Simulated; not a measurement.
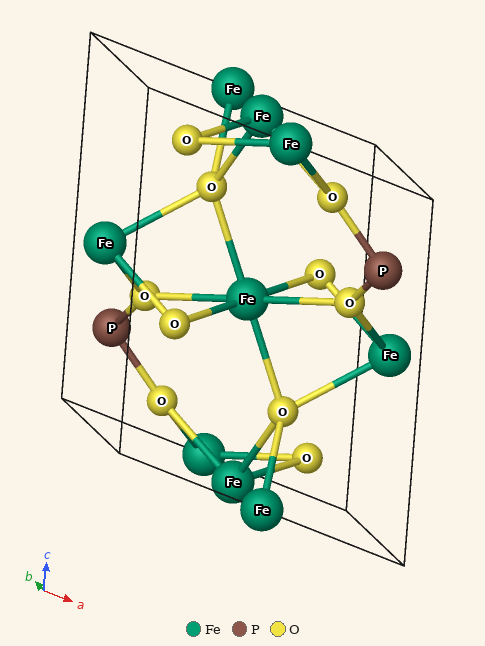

Ball-and-stick drawing of the structure, looking slightly off an axis. Atoms at the boundary of the cell (the run's own, in a reduced setting) (the box) are drawn once for each face, edge or corner they touch.

```cif
data_structure
_symmetry_space_group_name_H-M 'P 1'
_symmetry_Int_Tables_number 1
_cell_length_a 5.4140
_cell_length_b 5.4140
_cell_length_c 7.3887
_cell_angle_alpha 111.492
_cell_angle_beta 111.492
_cell_angle_gamma 90.000
_cell_volume 185.24
loop_
_atom_site_label
_atom_site_type_symbol
_atom_site_fract_x
_atom_site_fract_y
_atom_site_fract_z
_atom_site_occupancy
Fe1 Fe 0.50000 0.50000 0.00000 1
Fe2 Fe 0.00000 0.50000 0.50000 1
Fe3 Fe 0.50000 0.00000 0.00000 1
Fe4 Fe 0.50000 0.50000 0.50000 1
P1 P 0.12500 0.87500 0.25000 1
P2 P 0.87500 0.12500 0.75000 1
O1 O 0.80750 0.30250 0.61500 1
O2 O 0.81250 0.80750 0.11500 1
O3 O 0.80750 0.81250 0.61500 1
O4 O 0.30250 0.80750 0.11500 1
O5 O 0.19250 0.69750 0.38500 1
O6 O 0.69750 0.19250 0.88500 1
O7 O 0.19250 0.18750 0.38500 1
O8 O 0.18750 0.19250 0.88500 1
O9 O 0.37500 0.62500 0.75000 1
O10 O 0.62500 0.37500 0.25000 1
```

The calculation used an electronic-structure code, DFT, PAW plane waves, PBE, with a 420 eV plane-wave basis, k-points about 0.33 Å⁻¹ apart, Fermi-Dirac smearing of 0.1 eV, collinear spins.

### What does the calculation find for the magnetism?

In the lowest state found: antiferromagnetic (within this cell). Site moments: 2 Fe +3.6 μB and 2 Fe −3.6 μB. The net spin moment of the whole cell is 0.0 μB.

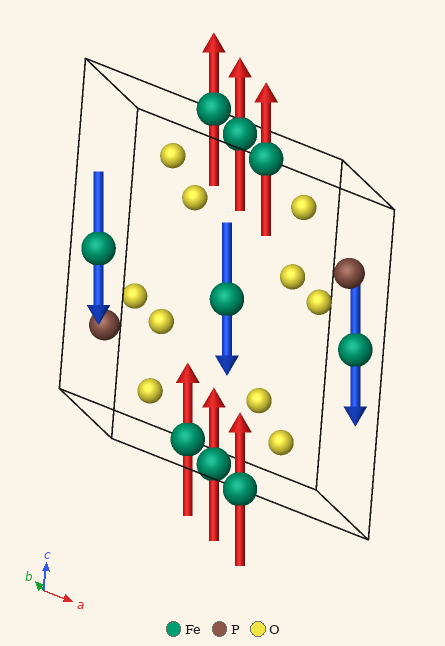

Arrows are the site magnetic moments above 0.25 μB (those induced on non-metal atoms are left out); longer means larger, and red and blue are up and down (without spin-orbit coupling the axis itself is arbitrary).

The geometry is that of a measured structure from the Crystallography Open Database, scaled to 104.5 % of the listed volume, without relaxation. An electronic-structure calculation with the program was run on it.

At this level of theory the cell isn't at rest (force components up to 1.2 eV/Å), so its distances can differ from those at equilibrium, the more so the softer the solid, and its magnetic state may change on relaxation.

Timing: the run behind this (16 atoms in its input) took 5.3 min of wall time on 2 threads (processor not recorded). The program was a development build.
